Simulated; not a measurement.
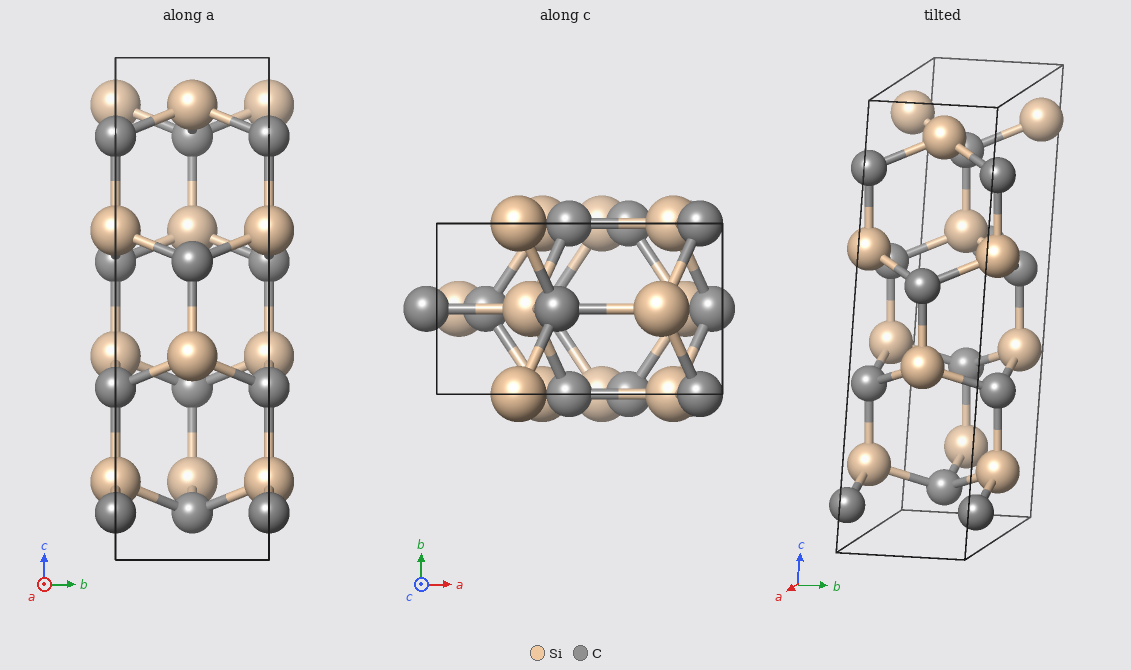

Structure drawing (ball-and-stick), viewed along the a axis, along the c axis and slightly off an axis. The edges of the conventional unit cell are marked.

The lattice constants are a = 5.36 Å, b = 3.09 Å, c = 10.48 Å, α = 90.00°, β = 104.82°, γ = 90.00°.

Treated as bonds: C–Si up to 2.17 Å (cut-off distances).

### Find the formula by counting the atoms in the cell.

SiC. The cell holds 8 Si, 8 C, counting shared atoms by their share.

### Identify the Bravais lattice.

Base-centred monoclinic.

### Name the space group.

Cm (No. 8).

The structure comes from a structure listed in the Materials Project. The cell was then strained or its atoms displaced on purpose. It went into a calculation with the program.

At this level of theory the run's own cell isn't at rest (force components up to 1.1 eV/Å), so its distances can differ from those at equilibrium, the more so the softer the solid.

Cost: the PBE single point behind this (8 atoms in its input) needed 6.7 s of wall time on 2 threads of Arm Neoverse V2, with a peak memory of 0.4 GiB. The host was shared, and the program was a development build.
